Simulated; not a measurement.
```cif
data_structure
_symmetry_space_group_name_H-M 'P 1'
_symmetry_Int_Tables_number 1
_cell_length_a 3.5414
_cell_length_b 3.5414
_cell_length_c 7.6371
_cell_angle_alpha 90.000
_cell_angle_beta 90.000
_cell_angle_gamma 90.000
_cell_volume 95.78
loop_
_atom_site_label
_atom_site_type_symbol
_atom_site_fract_x
_atom_site_fract_y
_atom_site_fract_z
_atom_site_occupancy
Sc1 Sc 0.00000 0.50000 0.13818 1
Sc2 Sc 0.50000 0.00000 0.86182 1
Cl1 Cl 0.00000 0.50000 0.66971 1
Cl2 Cl 0.50000 0.00000 0.33029 1
O1 O 0.50000 0.50000 0.00000 1
O2 O 0.00000 0.00000 0.00000 1
```

Space group P4/nmm; a cell that goes back to a database of computed crystals (as listed there, or changed since), not necessarily the ambient phase; started from the database structure prototype, which need not be the ambient phase; not relaxed (largest force 0.4 eV/Å); computed pressure about −5 GPa in this cell.

The calculation used DFT, LDA, plane waves, PAW.

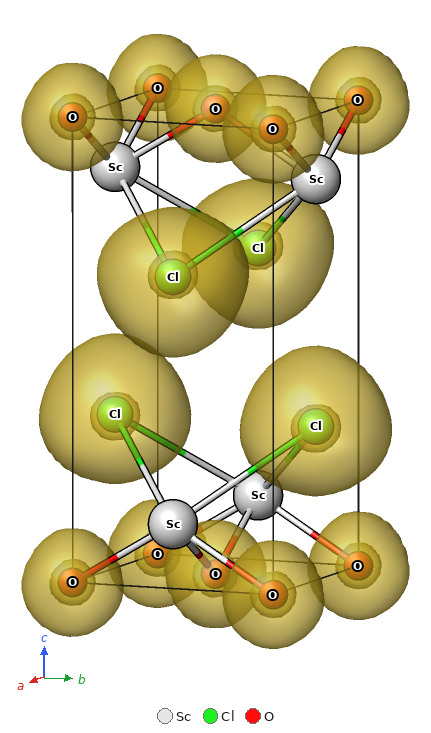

ScClO. Isosurface of the electron localisation function at 0.7 (yellow), seen slightly off an axis. Core shells and regions of very low density are left out. Sticks mark near contacts.

Core electrons are frozen (PAW), and the valence fields are smoothed inside the atomic spheres.

Question: Identify the bonds, lone pairs and shells in this picture.

Answer: At this value the surface marks out two regions wrapped around Cl (the valence shell of each) and two regions wrapped around O (the valence shell of each), counted in one cell of 6 atoms. Regions shared between cells count once. Profiles from the grid: Sc–O (2.06 Å): the ELF peaks at about 0.85 in the valence shell of O, 0.6 Å from its nucleus, and is about 0.20 at the midpoint (no shared electron pair shows on this line). Sc–Cl (2.90 Å): the ELF peaks at about 0.85 in the valence shell of Cl, 0.8 Å from its nucleus, and is about 0.25 at the midpoint; no localised pair shows between them.

Question: Does the calculation make it a metal, or give it a gap?

Answer: It is gapped, with a Kohn–Sham gap of 3.8 eV at the computed k-points, an upper bound to the gap of this method.

Time and hardware: the LDA single point behind this (6 atoms in its input) took 2.7 s (wall time) on 4 threads of Arm Neoverse V1, with a peak memory of 0.44 GiB. Launch command: `dft run input.yaml --threads 4 --pin off --max-ram 5529MiB --backend cpu --events-out ev --progress --plain --runs-dir out`. The host was shared, so the time is rough. The program was a development build.
